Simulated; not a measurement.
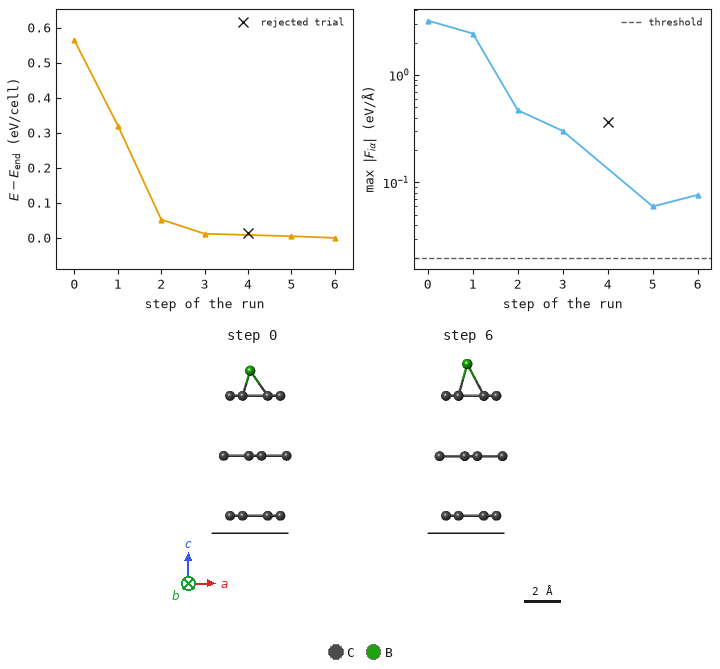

First and last geometry of a constrained relaxation of a slab of composition BC24 (cut from the Fmmm phase), with the history of the run. The picture is a ball-and-stick view of the 1 × 2 repeat of the cell, outlined in the plane, without the vacuum (origin shifted), seen along the b axis.

Case: B put near a bridge C-C site. The slab is the (0 0 1) face of C with B on it. 8 atoms are held fixed.

Method: DFT PBE+D3(BJ), scalar-relativistic, plane waves, PAW.

Input
```yaml
crystal:
  lattice:
    - [4.9312517595, 0.0, 0.0]
    - [-2.4656258798, 4.2683435428, 0.0]
    - [0.0, 0.0, 25.7842703282]
  atoms:
    - { symbol: C, position: [0.3333498312, 0.1666996623, 0.3296583495] }
    - { symbol: C, position: [0.3333498311, 0.6666996623, 0.3296583495] }
    - { symbol: C, position: [0.8333498312, 0.1666996623, 0.3296583495] }
    - { symbol: C, position: [0.8333498311, 0.6666996623, 0.3296583495] }
    - { symbol: C, position: [0.6666501688, 0.3333003377, 0.3296583495] }
    - { symbol: C, position: [0.6666501688, 0.8333003377, 0.3296583495] }
    - { symbol: C, position: [0.1666501688, 0.3333003377, 0.3296583495] }
    - { symbol: C, position: [0.1666501688, 0.8333003377, 0.3296583495] }
    - { symbol: C, position: [0.5833498311, 0.1666996623, 0.4612166648] }
    - { symbol: C, position: [0.5833498311, 0.6666996623, 0.4612166648] }
    - { symbol: C, position: [0.0833498312, 0.1666996623, 0.4612166648] }
    - { symbol: C, position: [0.0833498311, 0.6666996623, 0.4612166648] }
    - { symbol: C, position: [0.9166501688, 0.3333003377, 0.4612166648] }
    - { symbol: C, position: [0.9166501688, 0.8333003377, 0.4612166648] }
    - { symbol: C, position: [0.4166501688, 0.3333003377, 0.4612166648] }
    - { symbol: C, position: [0.4166501688, 0.8333003377, 0.4612166648] }
    - { symbol: C, position: [0.8333498312, 0.1666996623, 0.59277498] }
    - { symbol: C, position: [0.8333498311, 0.6666996623, 0.59277498] }
    - { symbol: C, position: [0.3333498312, 0.1666996623, 0.59277498] }
    - { symbol: C, position: [0.3333498311, 0.6666996623, 0.59277498] }
    - { symbol: C, position: [0.1666501688, 0.3333003377, 0.59277498] }
    - { symbol: C, position: [0.1666501688, 0.8333003377, 0.59277498] }
    - { symbol: C, position: [0.6666501688, 0.3333003377, 0.59277498] }
    - { symbol: C, position: [0.6666501688, 0.8333003377, 0.59277498] }
    - { symbol: B, position: [0.432917416, 0.59150024, 0.6478473161], spin: 1.0 }
basis:
  ecutwfc: 420
kpoints:
  mp_grid: { grid: [6, 6, 1] }
hamiltonian:
  xc: pbe
  dispersion: d3bj
scf:
  occupations: { method: gaussian, width: 0.05 }
output:
  forces: true
  eigenvalues: true
  populations: true
  write_density: true
  write_potential: true
  elf: true
  volumetric_format: npy
magnetization:
  spin_polarized: true
relax:
  adjacent_minimum: "off"
  f_tol: 0.02
  max_steps: 70
  constraints: [{ sites: [0, 1, 2, 3, 4, 5, 6, 7] }]
efield:
  axis: 3
  dipole_correction: true
  ramp_width: 0.04
```

Launched with:
```bash
dft run input.yaml --threads 4 --pin off --max-ram 10240MiB --backend cpu --events-out ev --progress --plain --runs-dir out
```

Read the history and describe the run.

The run was cut off at its time limit before the relaxation converged, so the last structure is only a point on the way. B25 moves most: 0.42 Å at 24° to the normal (+c side). By element the largest moves are B 0.42 Å, C 0.03 Å. The lattice vectors keep their values. Near-neighbour distances that change, for instance: C21–B25 1.921 → 2.314 Å, C20–B25 1.605 → 1.896 Å, C24–B25 1.842 → 2.081 Å, C20–C24 1.423 → 1.442 Å. Bond angles that change, for instance: C21–C20–B25 78.5° → 87.0°, C22–C20–B25 117.7° → 110.1°. After 5 accepted moves (6 points after the start) the energy has fallen by 0.564 eV per cell of the calculation. Largest force component: 3.2 eV/Å at the start, 0.077 eV/Å at the end. The line search rejected the trial step at point 4 of the run, counted from 0. The program noted that the starting moments weren't kept.

Limits of the set-up: the periodic images lie only 4.9 Å apart, so the values are limited by the cell's size.

Timing: the PBE+D3(BJ) relaxation behind this (25 atoms in its input) was stopped at its time limit after 15 min of wall time on 4 threads of Arm Neoverse V1, with a peak memory of 2 GiB. The host was shared, and the program was a development build.
